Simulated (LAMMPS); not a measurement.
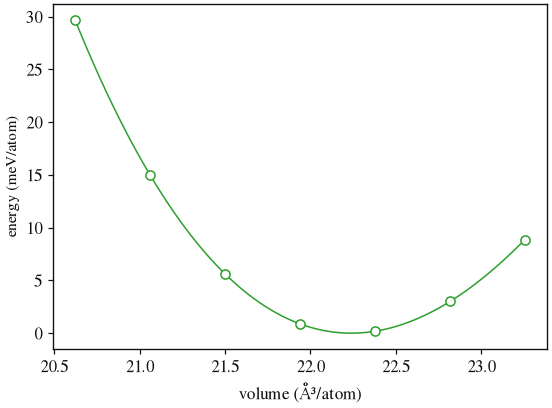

The picture above shows the energy against volume for Cd, space group R-3m (No. 166).

Structure:
```yaml
crystal:
  lattice:
    - [1.60803, 0.92840, 2.44929]
    - [-1.60803, 0.92840, 2.44929]
    - [0.00000, -1.85679, 2.44929]
  atoms:
    - { symbol: Cd, position: [0.00000, 0.00000, 0.00000] }
```

Computed with LAMMPS 22 Jul 2025 update 4: interatomic potential or force field; energies at scaled volumes of the given cell, shape and fractions fixed unless a setting frees them, counted from the fit's minimum, third-order Birch-Murnaghan fit.

method analytic-bond-order; potentials CdTe.bop.table.

From this curve and the settings, what does the calculation give for the pressure at the same points?

The pressure falls from 6.42 GPa at volume 20.62 Å³/atom to −2.65 GPa at 23.26 Å³/atom, and changes sign near 22.24 Å³/atom.

```csv
volume (Å³/atom),pressure (GPa)
20.62,6.42
21.06,4.35
21.50,2.54
21.94,0.96
22.38,-0.42
22.82,-1.61
23.26,-2.65
```

Limits of the calculation: the atomic fractions, and in a volume scan the shape, are frozen while scaling, which makes layered, chain and framework solids too stiff.

A run of the LAMMPS calculation behind this took 0.23 s of wall time on one thread of Arm Neoverse V1. Launch command: `lmp -in in.lammps -log none -nocite`. The host was shared with other jobs.
